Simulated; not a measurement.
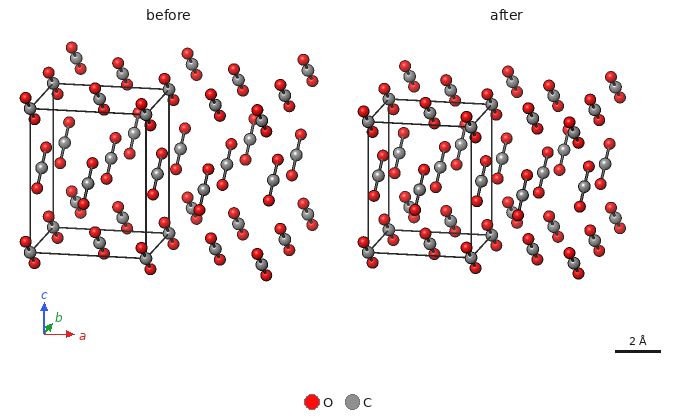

The structure of a crystal of CO$_{2}$ (set up in Cmce) before (left) and after (right) a relaxation, at one scale.

The picture is a ball-and-stick view of the conventional cell (2 times the calculation's cell), repeated 2 × 2 × 1 with one cell outlined, seen from a free direction. Lengths and directions refer to the drawn axes.

The run lets cell and atoms move.

Level of theory: Kohn-Sham DFT of a periodic cell, PBEsol, built-in PAW.

Input file:
```yaml
crystal:
  lattice:
    - [2.63591123, -2.38737812, 0.0]
    - [2.63591123, 2.38737812, 0.0]
    - [0.0, 0.0, 6.58717491]
  atoms:
    - { symbol: O, position: [0.30650857, 0.69349143, 0.60815661] }
    - { symbol: O, position: [0.69349143, 0.30650857, 0.39184339] }
    - { symbol: O, position: [0.19349143, 0.80650857, 0.10815661] }
    - { symbol: O, position: [0.80650857, 0.19349143, 0.89184339] }
    - { symbol: C, position: [0.5, 0.5, 0.5] }
    - { symbol: C, position: [0.0, 0.0, 0.0] }
hamiltonian:
  xc: pbesol
  pseudopotentials: { kind: paw }
kpoints:
  mp_grid: { grid: [8, 8, 4] }
scf:
  occupations: { method: fermi_dirac, width: 0.05 }
output:
  forces: true
  stress: true
  eigenvalues: true
relax:
  f_tol: 0.01
  max_steps: 40
  cell: { stress_tol: 0.05, p_target: 10.0 }
```

Command:
```bash
dft run input.yaml --threads 2 --pin off --max-ram 5632MiB --backend cpu --events-out ev --progress --plain --runs-dir out
```

Q: What changed between the two?

A: The largest moves relative to the cell, 0.11 Å, are those of O atoms. C stays in place. Cell: a 5.272 → 4.684 Å (−11.1 %), b 4.775 → 4.298 Å (−10.0 %), c 6.587 → 5.986 Å (−9.1 %). Volume −27.3 %. Near-neighbour distances that change, for instance: C–O 1.167 → 1.162 Å. The space group stays Cmce (No. 64). After 9 accepted moves (12 points after the start) the energy has risen by 97.0 meV per atom. With the target pressure of 10 GPa, the enthalpy E + pV changes by −139 meV per atom. Largest force component: 0.032 eV/Å at the start, 0.0013 eV/Å at the end. The pressure goes from 0.98 to 9.99 GPa. The SCF was repeated 3 times at an unchanged geometry on a basis and grid sized afresh for the cell, which shifted the energy by 5.8 meV per atom at most. Cost: 31 s on 2 threads of Intel(R) Xeon(R) Platinum 8259CL CPU @ 2.50GHz (Skylake/Cascade Lake) (shared host), peak memory 0.46 GiB.

Limits of the set-up: without a dispersion correction the spacing of layers or molecules that only dispersion holds together is unreliable.
